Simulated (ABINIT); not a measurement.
# Geometry relaxation, with input and output: Al2Au

Al2Au (I4/mmm, 3 atoms in the cell), computed with Kohn-Sham DFT of a periodic cell, PBE, JTH PAW PBE v2.0, no spin polarisation (ABINIT 10.8.3).

The structure derives from an entry of the Crystallography Open Database. The geometry was changed: biaxial strain of 2 %.

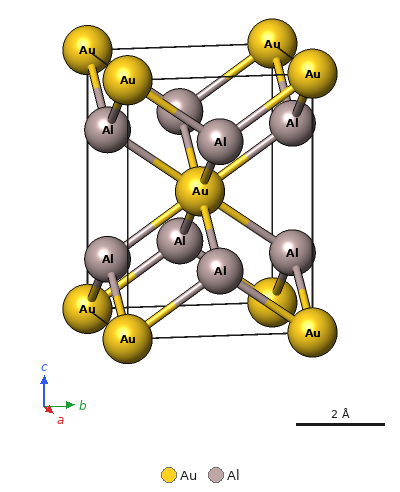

The structure as given in the input (ball-and-stick view of the cell 2 times as large as that of the calculation, set on its symmetry axes, seen slightly off an axis). An atom can appear more than once, as a periodic image. Near neighbours in the periodic cell (some may lie outside the picture): Au has 8 Al at 2.63 Å; Al has 4 Au at 2.63 Å.

**The input**
```
# Pseudopotentials
pp_dirpath "./"
pseudos "Au.GGA_PBE-JTH.xml, Al.GGA_PBE-JTH.xml"

# Structure
acell 4.2852771206 4.2852771206 4.3274935009 Angstrom
rprim
     0.0000000000     0.7140728391     0.7000714109
     0.7140728391     0.0000000000     0.7000714109
     0.7071067812     0.7071067812     0.0000000000
ntypat 2
znucl 79 13
natom 3
typat 1 2 2
xred
     0.0000000000     0.0000000000     0.0000000000
     0.7500000000     0.7500000000     0.7500000000
     0.2500000000     0.2500000000     0.2500000000
chkprim 0
chksymtnons 0
tolsym 1.0e-6

# Plane-wave basis
ecut 20.0
pawecutdg 40.0
pawxcdev 0

# k points
kptopt 1
ngkpt 5 5 5
nshiftk 1
shiftk 0.0 0.0 0.0

# Exchange and correlation
ixc 11

# Bands and occupations
nband 13
occopt 3
tsmear 0.00183747

# SCF cycle
nstep 100
tolvrs 1.0e-9

# Output
iomode 3
prtwf 0
prtden 0
prteig 0
prtebands 0
enunit 1

# Relaxation
ionmov 3
ntime 60
tolmxf 0.0005
```

Launch command:
```bash
abinit run.abi > log 2>&1
```

**Log**
```
.Version 10.8.3 of ABINIT
 Symmetries : space group I4/m m m (#139); Bravais tI (body-center tetrag.)
================================================================================
 Values of the parameters that define the memory need of the present run
     intxc =       0    ionmov =       3      iscf =      17    lmnmax =      18
     lnmax =       6     mgfft =      36  mpssoang =       3    mqgrid =    3001
     natom =       3  nloc_mem =       2    nspden =       1   nspinor =       1
    nsppol =       1      nsym =      16    n1xccc =       1    ntypat =       2
    occopt =       3   xclevel =       2
       mpw =        1636          nfft =       46656          nkpt =          18
 PAW method is used; the additional fine FFT grid is defined by:
   mgfftf=        48    nfftf =    110592
================================================================================
================================================================================

--------------------------------------------------------------------------------
------------- Echo of variables that govern the present computation ------------
--------------------------------------------------------------------------------
 -outvars: echo values of preprocessed input variables --------
            acell      8.0980001316E+00  8.0980001316E+00  8.1777775283E+00 Bohr
              amu      1.96966540E+02  2.69815390E+01
          chkprim           0
      chksymtnons           0
             ecut      2.00000000E+01 Hartree
           enunit           1
           ionmov           3
              ixc          11
         kptrlatt        5    0    0      0    5    0      0    0    5
          kptrlen      4.04900007E+01
            natom           3
            nband          13
            ngfft          36      36      36
          ngfftdg          48      48      48
             nkpt          18
            nstep         100
             nsym          16
            ntime          60
           ntypat           2
           occopt           3
        pawecutdg      4.00000000E+01 Hartree
         pawxcdev           0
           prtden           0
        prtebands           0
           prteig           0
            prtwf           0
            rprim      0.0000000000E+00  7.1407283910E-01  7.0007141090E-01
                       7.1407283910E-01  0.0000000000E+00  7.0007141090E-01
                       7.0710678120E-01  7.0710678120E-01  0.0000000000E+00
          spgroup         139
           tolmxf      5.00000000E-04
           tolsym      1.00000000E-06
           tolvrs      1.00000000E-09
           tsmear      1.83747000E-03 Hartree
            typat      1  2  2
           useylm           1
           xangst      0.0000000000E+00  0.0000000000E+00  0.0000000000E+00
                       4.5899999999E+00  4.5899999999E+00  4.4999999999E+00
                       1.5300000000E+00  1.5300000000E+00  1.5000000000E+00
            xcart      0.0000000000E+00  0.0000000000E+00  0.0000000000E+00
                       8.6738429178E+00  8.6738429178E+00  8.5037675663E+00
                       2.8912809726E+00  2.8912809726E+00  2.8345891888E+00
             xred      0.0000000000E+00  0.0000000000E+00  0.0000000000E+00
                       7.5000000000E-01  7.5000000000E-01  7.5000000000E-01
                       2.5000000000E-01  2.5000000000E-01  2.5000000000E-01
            znucl       79.00000   13.00000

================================================================================

 chkinp: Checking input parameters for consistency.

================================================================================
== DATASET  1 ==================================================================

--- !DatasetInfo
iteration_state: {dtset: 1, }
dimensions: {natom: 3, nkpt: 18, mband: 13, nsppol: 1, nspinor: 1, nspden: 1, mpw: 1636, }
cutoff_energies: {ecut:  20.0, pawecutdg:  40.0, }
electrons: {nelect:   1.70000000E+01, charge:   0.00000000E+00, occopt:   3.00000000E+00, tsmear:   1.83747000E-03, }
meta: {optdriver: 0, ionmov: 3, optcell: 0, iscf: 17, paral_kgb: 0, }
...

 Exchange-correlation functional for the present dataset will be:
  GGA: Perdew-Burke-Ernzerhof functional - ixc=11
  J.P.Perdew, K.Burke, M.Ernzerhof, PRL 77, 3865 (1996)

 Real(R)+Recip(G) space primitive vectors, cartesian coordinates (Bohr,Bohr^-1):
 R(1)=  0.0000000  5.7825619  5.6691784  G(1)= -0.0864669  0.0864669  0.0881962
 R(2)=  5.7825619  0.0000000  5.6691784  G(2)=  0.0864669 -0.0864669  0.0881962
 R(3)=  5.7825619  5.7825619  0.0000000  G(3)=  0.0864669  0.0864669 -0.0881962
 Unit cell volume ucvol=  3.7913223E+02 bohr^3
 Angles (23,13,12)=  5.96735766E+01  5.96735766E+01  6.06528468E+01 degrees

 Coarse grid specifications (used for wave-functions):

 getcut: wavevector=  0.0000  0.0000  0.0000  ngfft=  36  36  36
         ecut(hartree)=     20.000   => boxcut(ratio)=   2.18669

 Fine grid specifications (used for densities):

 getcut: wavevector=  0.0000  0.0000  0.0000  ngfft=  48  48  48
         ecut(hartree)=     40.000   => boxcut(ratio)=   2.06163

--- Pseudopotential description ------------------------------------------------
- pspini: atom type   1  psp file is ./Au.GGA_PBE-JTH.xml
 Pseudopotential format is: paw10
 basis_size (lnmax)=  6 (lmn_size= 18), orbitals=   0   0   1   1   2   2
 Spheres core radius: rc_sph= 2.50869560
 Shapefunction is SIN type: shapef(r)=[sin(pi*r/rshp)/(pi*r/rshp)]**2
 Radius for shape functions =  2.26305713
 Compensation charge density is not taken into account in XC energy/potential

- pspini: atom type   2  psp file is ./Al.GGA_PBE-JTH.xml
 Pseudopotential format is: paw10
 basis_size (lnmax)=  4 (lmn_size=  8), orbitals=   0   0   1   1
 Spheres core radius: rc_sph= 1.90363307
 Shapefunction is SIN type: shapef(r)=[sin(pi*r/rshp)/(pi*r/rshp)]**2
 Radius for shape functions =  1.60786206
 Compensation charge density is not taken into account in XC energy/potential

   4.74247219E+02                                ecore*ucvol(ha*bohr**3)
--------------------------------------------------------------------------------

================================================================================

=== [ionmov= 3] Broyden-Fletcher-Goldfarb-Shanno method (forces,Tot energy)
================================================================================

--- Iteration: ( 1/60) Internal Cycle: (1/1)
--------------------------------------------------------------------------------

---SELF-CONSISTENT-FIELD CONVERGENCE--------------------------------------------

--- !BeginCycle
iteration_state: {dtset: 1, itime: 1, icycle: 1, }
solver: {iscf: 17, nstep: 100, nline: 4, wfoptalg: 10, }
tolerances: {tolvrs: 1.00E-09, }
...

     iter   Etot(hartree)      deltaE(h)  residm     nres2
 ETOT  1  -38.372907023588    -3.837E+01 4.016E-02 2.712E+01
 ETOT  2  -38.541710372716    -1.688E-01 1.142E-02 2.500E+01
 ETOT  3  -38.406086912155     1.356E-01 4.443E-03 2.869E+00
 ETOT  4  -38.416054066287    -9.967E-03 2.649E-03 2.037E+00
 ETOT  5  -38.415031511459     1.023E-03 8.418E-04 1.446E+00
 ETOT  6  -38.416126142596    -1.095E-03 6.659E-04 9.198E-01
 ETOT  7  -38.416166019529    -3.988E-05 4.448E-04 1.054E+00
 ETOT  8  -38.415950504939     2.155E-04 2.683E-04 2.366E-01
 ETOT  9  -38.415766520421     1.840E-04 1.151E-04 1.371E-01
 ETOT 10  -38.415706178661     6.034E-05 1.490E-04 8.821E-02
 ETOT 11  -38.415544865473     1.613E-04 6.635E-05 2.844E-02
 ETOT 12  -38.415488328220     5.654E-05 9.719E-05 1.735E-03
 ETOT 13  -38.415511468940    -2.314E-05 4.325E-05 5.150E-03
 ETOT 14  -38.415510136981     1.332E-06 5.431E-05 3.665E-03
 ETOT 15  -38.415504914657     5.222E-06 2.478E-05 1.136E-03
 ETOT 16  -38.415503041168     1.873E-06 2.829E-05 1.702E-06
 ETOT 17  -38.415504266395    -1.225E-06 1.406E-05 2.738E-05
 ETOT 18  -38.415504205167     6.123E-08 1.530E-05 4.622E-07
 ETOT 19  -38.415504232955    -2.779E-08 7.381E-06 6.912E-07
 ETOT 20  -38.415504232374     5.807E-10 8.166E-06 2.281E-08
 ETOT 21  -38.415504233299    -9.247E-10 3.953E-06 6.818E-09
 ETOT 22  -38.415504233725    -4.259E-10 4.340E-06 1.888E-07
 ETOT 23  -38.415504233362     3.622E-10 2.094E-06 3.936E-08
 ETOT 24  -38.415504233304     5.867E-11 2.300E-06 2.457E-10

 At SCF step   24       nres2   =  2.46E-10 < tolvrs=  1.00E-09 =>converged.

 Cartesian components of stress tensor (hartree/bohr^3)
  sigma(1 1)=  5.90841754E-05  sigma(3 2)=  1.38927122E-13
  sigma(2 2)=  5.90841754E-05  sigma(3 1)=  1.38927034E-13
  sigma(3 3)=  1.89346577E-05  sigma(2 1)= -2.72406536E-13

--- !ResultsGS
iteration_state: {dtset: 1, itime: 1, icycle: 1, }
comment   : Summary of ground state results
lattice_vectors:
- [  0.0000000,   5.7825619,   5.6691784, ]
- [  5.7825619,   0.0000000,   5.6691784, ]
- [  5.7825619,   5.7825619,   0.0000000, ]
lattice_lengths: [   8.09800,    8.09800,    8.17778, ]
lattice_angles: [ 59.674,  59.674,  60.653, ] # degrees, (23, 13, 12)
lattice_volume:   3.7913223E+02
convergence: {deltae:  5.867E-11, res2:  2.457E-10, residm:  2.300E-06, diffor: null, }
etotal    :  -3.84155042E+01
entropy   :   0.00000000E+00
fermie    :   2.68492959E-01
cartesian_stress_tensor: # hartree/bohr^3
- [  5.90841754E-05,  -2.72406536E-13,   1.38927034E-13, ]
- [ -2.72406536E-13,   5.90841754E-05,   1.38927122E-13, ]
- [  1.38927034E-13,   1.38927122E-13,   1.89346577E-05, ]
pressure_GPa:  -1.3446E+00
xred      :
- [  0.0000E+00,   0.0000E+00,   0.0000E+00, Au]
- [  7.5000E-01,   7.5000E-01,   7.5000E-01, Al]
- [  2.5000E-01,   2.5000E-01,   2.5000E-01, Al]
cartesian_forces: # hartree/bohr
- [ -1.86259672E-28,   1.86259672E-28,   7.59939460E-28, ]
- [ -1.86259672E-28,  -3.72519343E-28,  -3.79969730E-28, ]
- [  3.72519343E-28,   1.86259672E-28,  -3.79969730E-28, ]
force_length_stats: {min:   5.63773290E-28, max:   8.04296782E-28, mean:   6.43947787E-28, }
...

 Integrated electronic density in atomic spheres:
 ------------------------------------------------
 Atom  Sphere_radius  Integrated_density
    1        2.50870          9.69763310
    2        1.90363          0.71247379
    3        1.90363          0.71247379

---OUTPUT-----------------------------------------------------------------------

 Cartesian coordinates (xcart) [bohr]
  0.00000000000000E+00  0.00000000000000E+00  0.00000000000000E+00
  8.67384291780679E+00  8.67384291780679E+00  8.50376756634672E+00
  2.89128097260226E+00  2.89128097260226E+00  2.83458918878224E+00
 Reduced coordinates (xred)
  0.00000000000000E+00  0.00000000000000E+00  0.00000000000000E+00
  7.50000000000000E-01  7.50000000000000E-01  7.50000000000000E-01
  2.50000000000000E-01  2.50000000000000E-01  2.50000000000000E-01
 Cartesian forces (fcart) [Ha/bohr]; max,rms= 7.59939E-28 3.77503E-28 (free atoms)
 -1.86259671666577E-28  1.86259671666577E-28  7.59939460380477E-28
 -1.86259671643915E-28 -3.72519343310492E-28 -3.79969730213354E-28
  3.72519343310492E-28  1.86259671643915E-28 -3.79969730167123E-28
 Gradient of E wrt nuclear positions in reduced coordinates (gred)
 -5.38529044630877E-27 -3.23117426778526E-27 -3.66781696093758E-45
  4.30823235704702E-27  3.23117426778526E-27  3.23117426778526E-27
  1.07705808926175E-27  1.31134271159434E-43 -3.23117426778526E-27
 Total energy (etotal) [Ha]= -3.84155042333038E+01

 At Broyd/MD step   1, gradients are converged :
  max grad (force/stress) = 7.5994E-28 < tolmxf= 5.0000E-04 ha/bohr (free atoms)

================================================================================

 ----iterations are completed or convergence reached----

 Mean square residual over all n,k,spin=   17.633E-09; max=  22.999E-07
 reduced coordinates (array xred) for    3 atoms
       0.000000000000      0.000000000000      0.000000000000
       0.750000000000      0.750000000000      0.750000000000
       0.250000000000      0.250000000000      0.250000000000
 rms dE/dt=  4.8168E-27; max dE/dt=  9.6935E-27; dE/dt below (all hartree)
    1       0.000000000000      0.000000000000      0.000000000000
    2       0.000000000000      0.000000000000      0.000000000000
    3       0.000000000000      0.000000000000     -0.000000000000

 cartesian coordinates (angstrom) at end:
    1      0.00000000000000     0.00000000000000     0.00000000000000
    2      4.58999999994183     4.58999999994183     4.49999999987390
    3      1.52999999998061     1.52999999998061     1.49999999995797

 cartesian forces (hartree/bohr) at end:
    1     -0.00000000000000     0.00000000000000     0.00000000000000
    2     -0.00000000000000    -0.00000000000000    -0.00000000000000
    3      0.00000000000000     0.00000000000000    -0.00000000000000
 frms,max,avg= 3.7750261E-28 7.5993946E-28   0.000E+00  0.000E+00  0.000E+00 h/b

 cartesian forces (eV/Angstrom) at end:
    1     -0.00000000000000     0.00000000000000     0.00000000000000
    2     -0.00000000000000    -0.00000000000000    -0.00000000000000
    3      0.00000000000000     0.00000000000000    -0.00000000000000
 frms,max,avg= 1.9411964E-26 3.9077658E-26   0.000E+00  0.000E+00  0.000E+00 e/A
 length scales=  8.098000131553  8.098000131553  8.177777528347 bohr
              =  4.285277120600  4.285277120600  4.327493500900 angstroms
 Fermi (or HOMO) energy (eV) =   7.30607   Average Vxc (eV)=  -9.89325
 Eigenvalues (   eV  ) for nkpt=  18  k points:
 kpt#   1, nband= 13, wtk=  0.00800, kpt=  0.0000  0.0000  0.0000 (reduced coord)
  -2.96772    0.90208    0.92275    0.92275    1.80127    1.85325    9.30426   10.20378
  10.20378   10.34907   10.85296   11.11201   11.11201
 prteigrs : prtvol=0 or 1, do not print more k-points.

--- !EnergyTerms
iteration_state     : {dtset: 1, itime: 1, icycle: 1, }
comment             : Components of total free energy in Hartree
kinetic             :  1.01084619624873E+01
hartree             :  8.84820442250094E+00
xc                  : -5.16972298251005E+00
Ewald energy        : -3.31966912110825E+01
psp_core            :  1.25087550401668E+00
local_psp           : -2.44382553282549E+01
PAW spherical_terms :  4.18175075301698E+00
internal            : -3.84153768798255E+01
'-kT*entropy'       : -1.40546513900691E-04
total_energy        : -3.84155174263394E+01
total_energy_eV     : -1.04533948252734E+03
...

--- !EnergyTermsDC
iteration_state     : {dtset: 1, itime: 1, icycle: 1, }
comment             : '"Double-counting" decomposition of free energy'
band_energy         :  1.33730565501116E+00
Ewald energy        : -3.31966912110825E+01
psp_core            :  1.25087550401668E+00
xc_dc               : -8.20870427924563E+00
PAW spherical_terms :  4.01850644510391E-01
internal            : -3.84153636867899E+01
'-kT*entropy'       : -1.40546513900691E-04
total_energy_dc     : -3.84155042333038E+01
total_energy_dc_eV  : -1.04533912352655E+03
...

--- !EnergyTermsWithPAWCore
iteration_state     : {dtset: 1, itime: 1, icycle: 1, }
comment             : 'Components of total free energy, including PAW core contributions'
Total energy        : -1.94976830477790E+04
Total energy DC     : -1.94976830345860E+04
Total energy (eV)   : -5.30558984314831E+05
Total energy DC (eV): -5.30558983955830E+05
...

 Cartesian components of stress tensor (hartree/bohr^3)
  sigma(1 1)=  5.90841754E-05  sigma(3 2)=  1.38927122E-13
  sigma(2 2)=  5.90841754E-05  sigma(3 1)=  1.38927034E-13
  sigma(3 3)=  1.89346577E-05  sigma(2 1)= -2.72406536E-13

-Cartesian components of stress tensor (GPa)         [Pressure= -1.3446E+00 GPa]
- sigma(1 1)=  1.73831645E+00  sigma(3 2)=  4.08737703E-09
- sigma(2 2)=  1.73831645E+00  sigma(3 1)=  4.08737445E-09
- sigma(3 3)=  5.57076863E-01  sigma(2 1)= -8.01447698E-09

== END DATASET(S) ==============================================================
================================================================================

 -outvars: echo values of variables after computation  --------
            acell      8.0980001316E+00  8.0980001316E+00  8.1777775283E+00 Bohr
           etotal     -3.8415504233E+01
            fcart     -1.8625967167E-28  1.8625967167E-28  7.5993946038E-28
                      -1.8625967164E-28 -3.7251934331E-28 -3.7996973021E-28
                       3.7251934331E-28  1.8625967164E-28 -3.7996973017E-28
            rprim      0.0000000000E+00  7.1407283910E-01  7.0007141090E-01
                       7.1407283910E-01  0.0000000000E+00  7.0007141090E-01
                       7.0710678120E-01  7.0710678120E-01  0.0000000000E+00
           strten      5.9084175380E-05  5.9084175380E-05  1.8934657731E-05
                       1.3892712158E-13  1.3892703386E-13 -2.7240653588E-13
           xangst      0.0000000000E+00  0.0000000000E+00  0.0000000000E+00
                       4.5899999999E+00  4.5899999999E+00  4.4999999999E+00
                       1.5300000000E+00  1.5300000000E+00  1.5000000000E+00
             xred      0.0000000000E+00  0.0000000000E+00  0.0000000000E+00
                       7.5000000000E-01  7.5000000000E-01  7.5000000000E-01
                       2.5000000000E-01  2.5000000000E-01  2.5000000000E-01
 Calculation completed.
```

**Results in brief**

```tsv
quantity	value
outcome	converged
space group (tolerance 0.01 Å)	I4/mmm (139)
electrons treated	17
free energy	−1045.3391 eV
Fermi energy	7.306 eV
gap on the k-point mesh	none (metallic)
pressure	−1.34 GPa
final volume	56.18 Å³
largest force (length of the vector)	under 0.001 eV/Å
hardware	1 thread of Arm Neoverse V2, 24 GiB of memory available, shared host
wall time	29 s
peak memory	0.12 GiB
```

**Remarks**

Spin–orbit coupling is left out, which matters for Au.
